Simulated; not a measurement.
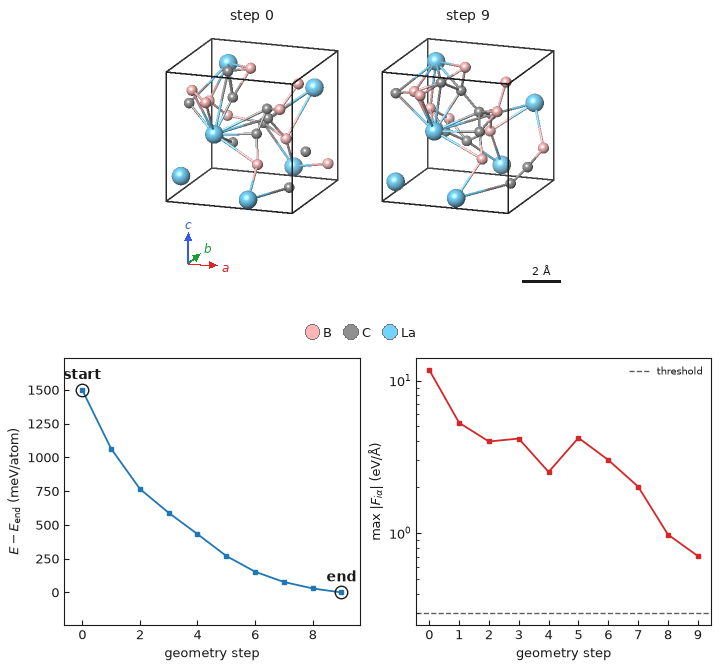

First and last geometry of a relaxation of an amorphous cell of composition LaB$_{2}$C$_{2}$ (coarse preliminary run), with the history of the run. A ball-and-stick model of the cell of the calculation, seen slightly off an axis.

The calculation used DFT PBE, scalar-relativistic, plane waves, PAW. Settings: plane-wave cutoff 420 eV; k-point mesh 1 × 1 × 1; occupations gaussian; smearing width 0.1 eV; no spin polarisation; atoms relaxed in a fixed cell; force threshold 0.3 eV/Å; at most 10 steps.

> Did the run converge, and what did it change?

The relaxation stopped without meeting its thresholds, so the last structure isn't shown to be converged. It used up its limit of 10 steps. The largest move is that of a C atom, 1.18 Å along [−2 −2 −3]. By element the largest moves are C 1.18 Å, B 1.16 Å, La 0.90 Å. The lattice vectors keep their values. Some distances before and after: B–La 2.717 → 4.157 Å, B–La 4.193 → 2.827 Å, C–La 4.038 → 2.682 Å, B–La 4.100 → 2.778 Å. New bonds form: B–C (2.10 → 1.52 Å), B–C (2.36 → 1.49 Å), B–C (2.43 → 1.54 Å), B–C (2.44 → 1.48 Å). Bonds break: B–La (2.72 → 4.16 Å). Among the angles between lasting bonds that change: C–B–La 87.1° → 148.8°, C–B–C 73.1° → 130.5°, B–B–C 117.1° → 171.8°. Over 9 geometry steps the energy falls by 1499 meV per atom. Largest force component: 12 eV/Å at the start, 0.71 eV/Å at the end.

```
step  E − E(0), meV/atom  largest force component, eV/Å
   0                0.00                        11.7591
   1             -433.73                         5.2909
   2             -731.58                         3.9862
   3             -908.58                         4.1650
   4            -1066.32                         2.5137
   5            -1228.25                         4.2105
   6            -1344.94                         3.0148
   7            -1421.00                         2.0154
   8            -1468.77                         0.9765
   9            -1498.53                         0.7064
```

Limits of the set-up: the periodic images lie only 7.1 Å apart, so the values are limited by the cell's size.

Run time: the PBE relaxation behind this (25 atoms in its input) lasted 8.9 s of wall time on 8 threads of Arm Neoverse V1, with a peak memory of 0.47 GiB. The command was `dft run input.yaml --threads 8 --pin off --max-ram 14336MiB --backend cpu --events-out ev --progress --plain --runs-dir out`. The host was shared with other jobs. The program was a development build.
